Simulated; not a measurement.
## LuCuS2: band-structure calculation (part 2 of 2)

LuCuS2 (P3m1, 4 atoms in the cell); DFT PBE, spin-orbit coupling, plane waves, PAW; cutoff 420 eV, 8×8×4 k-mesh, Gaussian smearing of 0.05 eV. The structure derives from a Materials Project entry. It belongs to a series of runs on one base structure; here: spin-orbit coupling: bands, spin texture, Fermi surface.

Geometry of the input (Å; fractional positions):
```
3.8300  0.0000  0.0000
-1.9150  3.3168  0.0000
0.0000  0.0000  6.0658
Cu 0.6667  0.3333  0.3977
Lu 0.3333  0.6667  0.0029
S  0.6667  0.3333  0.7734
S  0.0000  0.0000  0.2690
```

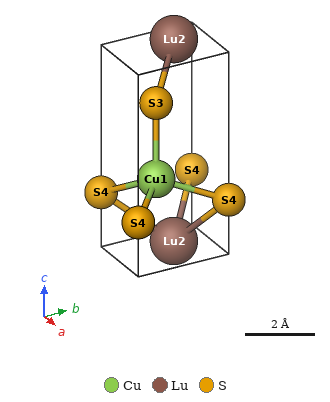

Fig. 1: The structure as given in the input (ball-and-stick view of the cell of the calculation, seen slightly off an axis; atoms are numbered from 1 in the order of the input).

Output, continued:
```
--- Forces (eV/Å), atoms counted from 1 ---
  atom   1  Cu     0.00000000     0.00000000    -0.06653912
  atom   2  Lu    -0.00000000    -0.00000000     0.07917202
  atom   3  S      0.00000000    -0.00000000    -0.11553579
  atom   4  S      0.00000000     0.00000000     0.10290226
  max |Σ_I F_I| component: 6.38e-7 eV/Å
--- Stress (GPa, compression-positive) ---
        2.029962       0.000000      -0.000000
        0.000000       2.029962      -0.000000
       -0.000000      -0.000000       1.864974
  P = ⅓ Tr σ = 1.9750 GPa (19.750 kbar)
--- Band table (eV; the first three rows and the last of 35) ---
  k-point 0: bands = ["-101.0945", "-101.0945", "-60.2466", "-60.2466", "-57.6621", "-57.6621", "-57.6516", "-57.6516", "-45.0180", "-45.0180", "-20.7303", "-20.7303", "-13.9613", "-13.9613", "-13.8442", "-13.8442", "-3.1834", "-3.1834", "-1.5223", "-1.5223", "5.0305", "5.0305", "5.3392", "5.3392", "5.3574", "5.3574", "5.3898", "5.3898", "6.4536", "6.4536", "6.5018", "6.5018", "6.8169", "6.8169", "6.8899", "6.8899", "6.9196", "6.9196", "6.9264", "6.9264", "7.7004", "7.7004", "8.2899", "8.2899", "8.3420", "8.3420", "8.7929", "8.7929", "8.8446", "8.8446", "10.6777", "10.6777", "10.8487", "10.8487", "10.8541", "10.8541", "12.7080", "12.7080", "13.4395", "13.4395", "13.5578", "13.5578", "13.6884", "13.6884", "15.1662", "15.1662", "15.1884", "15.1884"]
  k-point 1: bands = ["-101.0945", "-101.0945", "-60.2466", "-60.2466", "-57.6622", "-57.6622", "-57.6516", "-57.6516", "-45.0179", "-45.0179", "-20.7303", "-20.7303", "-13.9618", "-13.9618", "-13.8442", "-13.8442", "-3.0877", "-3.0877", "-1.6803", "-1.6803", "5.2644", "5.2644", "5.3391", "5.3403", "5.3821", "5.3821", "5.4436", "5.4436", "6.4421", "6.4421", "6.4921", "6.4938", "6.7597", "6.7597", "6.8916", "6.8916", "6.9131", "6.9141", "6.9216", "6.9216", "7.6097", "7.6097", "8.2807", "8.2903", "8.2903", "8.3524", "8.8952", "8.9480", "8.9480", "9.0015", "10.0924", "10.0924", "10.6054", "10.6426", "10.6441", "10.6441", "12.8189", "12.8189", "13.4381", "13.4534", "13.4534", "13.4742", "14.3283", "14.3283", "15.5159", "15.5159", "15.6314", "15.7043"]
  k-point 2: bands = ["-101.0945", "-101.0945", "-60.2466", "-60.2466", "-57.6622", "-57.6622", "-57.6516", "-57.6516", "-45.0179", "-45.0179", "-20.7304", "-20.7304", "-13.9622", "-13.9622", "-13.8442", "-13.8442", "-2.9686", "-2.9686", "-1.8590", "-1.8590", "5.3214", "5.3214", "5.3402", "5.3402", "5.3853", "5.3853", "5.8226", "5.8226", "6.4069", "6.4069", "6.4841", "6.4841", "6.6251", "6.6251", "6.8933", "6.8933", "6.9083", "6.9083", "6.9173", "6.9173", "7.4792", "7.4792", "8.2859", "8.2859", "8.2910", "8.2910", "9.0767", "9.0767", "9.1434", "9.1434", "9.6818", "9.6818", "10.3621", "10.3621", "10.4185", "10.4185", "12.8499", "12.8499", "13.3810", "13.3810", "13.4028", "13.4028", "14.8948", "14.8948", "16.3044", "16.3044", "16.3398", "16.3398"]
  k-point 34: bands = ["-101.0945", "-101.0945", "-60.2467", "-60.2467", "-57.6622", "-57.6622", "-57.6518", "-57.6518", "-45.0123", "-45.0123", "-20.7664", "-20.7636", "-14.0256", "-14.0135", "-13.9643", "-13.9623", "-2.2517", "-2.2095", "-1.3646", "-1.2900", "4.8606", "4.9462", "5.3487", "5.3553", "5.3783", "5.3820", "5.3886", "5.3953", "5.7760", "5.8409", "6.4586", "6.6194", "6.7986", "6.8348", "6.8635", "6.8853", "6.8915", "6.9154", "6.9353", "6.9381", "7.1915", "7.2241", "7.6775", "7.6842", "7.8252", "7.8706", "8.3843", "8.6051", "8.7606", "8.8705", "9.1646", "9.2536", "9.4259", "9.5055", "9.6784", "9.7211", "13.2750", "13.3308", "14.3183", "14.4408", "14.7290", "14.8804", "15.5677", "15.5998", "16.5159", "16.5357", "16.8221", "16.9486"]
--- Löwdin populations: 4 sites ---
  site symbol       q [e]
     0     Cu     18.3350
     1     Lu     24.5426
     2      S      6.4025
     3      S      6.4881
  spilling = 0.004139 (of n_electrons = 56.000000)
--- Occupation matrices: 1 shell (Löwdin-built; ε = 2.00e-2, provisional) ---
  Lu1 f_4F: site group C3v (3m)
  Lu1 f_4F spinor Tr n = 13.9909  λ = 0.999 0.999 0.999 0.999 0.999 0.999 1.000 1.000 1.000 1.000 1.000 1.000 1.000 1.000  [14× z3 0.14 (T1u 0.43) E1/2(0.71)]
  Tr n, λ and their labels are of the run-group-symmetrised matrices; stabiliser: 12 of 12 elements of G0×{1,Θ} (closed), max defect 3.4e-15 at τ = 4.2e-3
--- Fermi surface from the table of eigenstates not read: on its mesh, or on one of the eight of every second point, the electrons fill whole bands (an insulator's do; a metal wants a denser output.eigenstates.nscf_kmesh) ---
```

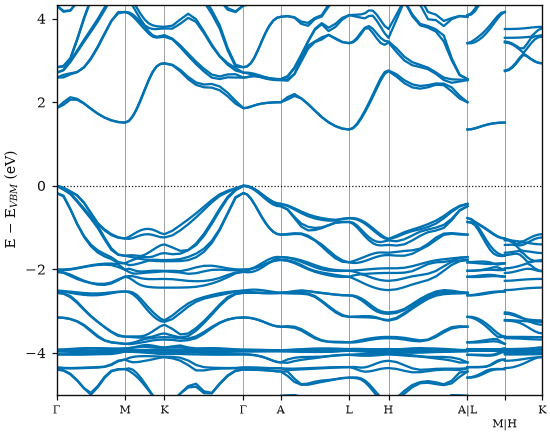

Fig. 2: Band structure along Γ–M–K–Γ–A–L–H–A|L–M|H–K, with energies from the valence-band top. There is a gap of 1.34 eV on this path, indirect, from Γ to L.

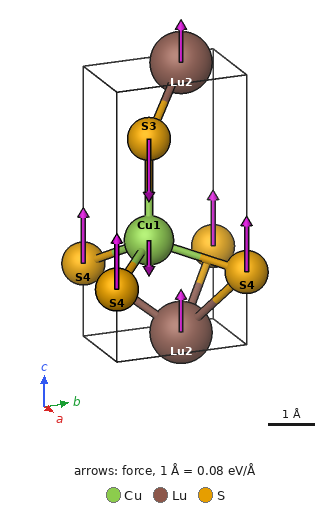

Fig. 3: Forces on the atoms as pink arrows (ball-and-stick view of the cell of the calculation, seen slightly off an axis; atoms are numbered from 1 in the order of the input). The largest act on S3 (0.12 eV/Å); S4 (0.10 eV/Å); Lu2 (0.08 eV/Å); Cu1 (0.07 eV/Å). The geometry is not a stationary point of this energy.

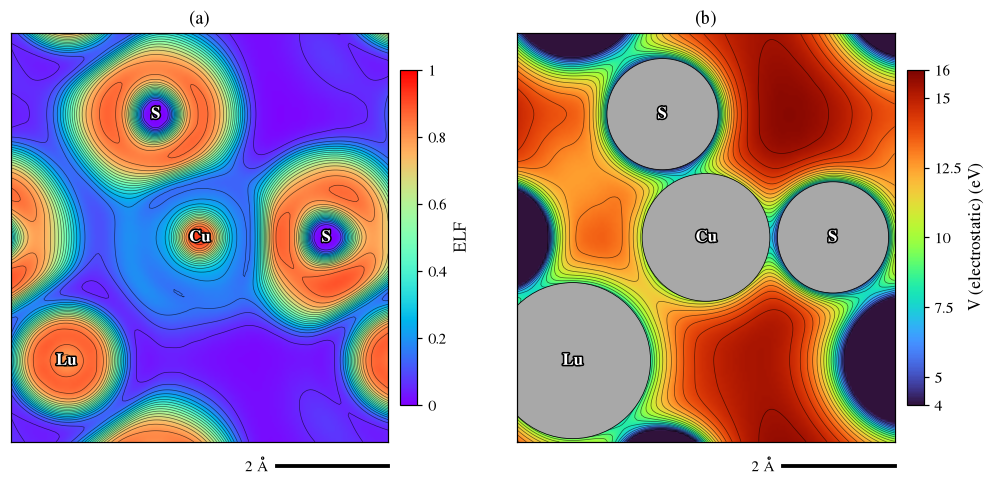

Fig. 4: (a) electron localisation function; (b) electrostatic potential energy of an electron on the (110) plane of the conventional cell. Grey discs, where drawn, cover atomic cores. Atoms in the plane: Cu, Lu and S. Cu–S (2.28 Å): the ELF is about 0.45 at the midpoint. Cu–S (2.34 Å): the ELF is about 0.40 at the midpoint. The strong features right at Cu and Lu lie inside the PAW spheres (semicore, d or f shells) and say nothing about bonding. Outside the cores the potential energy rises away from the atoms and is highest about 2.3 Å from the nearest atoms; outside the discs it spans about 11 eV, and its zero is arbitrary. In a PAW calculation such maps are meaningful between the atoms, not at the nuclei.

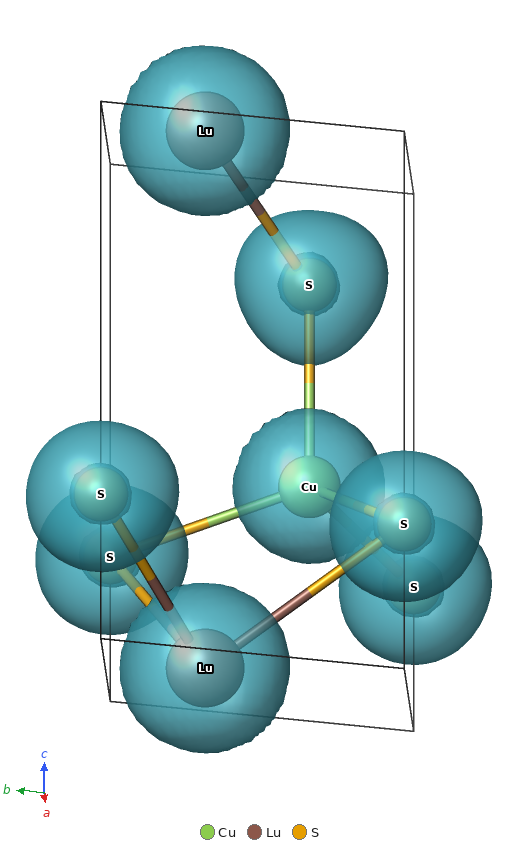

Fig. 5: Isosurface of the valence pseudo-density at 0.8 e/Å³ (cyan), seen at an oblique angle. Sticks mark near contacts. The outline is the cell set on symmetry axes. At this value the density breaks into separate islands; it holds about 75 % of the electrons treated as valence (semicore included). It is pinched off along the Cu–S (2.28 Å), Lu–S (2.61 Å), Cu–S (2.34 Å) and Lu–S (2.74 Å) contacts. On the grid the lowest density along these lines, outside the cores, is 0.48 e/Å³ (Cu–S, 2.28 Å), 0.38 e/Å³ (Lu–S, 2.61 Å), 0.45 e/Å³ (Cu–S, 2.34 Å) and 0.28 e/Å³ (Lu–S, 2.74 Å).

Results in brief:

- outcome: converged
- space group (tolerance 0.01 Å): P3m1 (156)
- electrons treated: 56
- free energy: −23184.5970 eV
- Fermi energy: 11.525 eV
- gap on the k-point mesh: 1.34 eV
- gap on the band path: 1.34 eV
- net moment of the cell: 0.00 μB
- integrated absolute moment: 0.00 μB
- pressure: 1.97 GPa
- largest force (length of the vector): 0.116 eV/Å
- wall time: 68 s (CPU time 8.8 min)
- peak memory: 1.5 GiB

Hardware: 8 threads of Arm Neoverse V1. The host was shared with other jobs. The program was a development build.
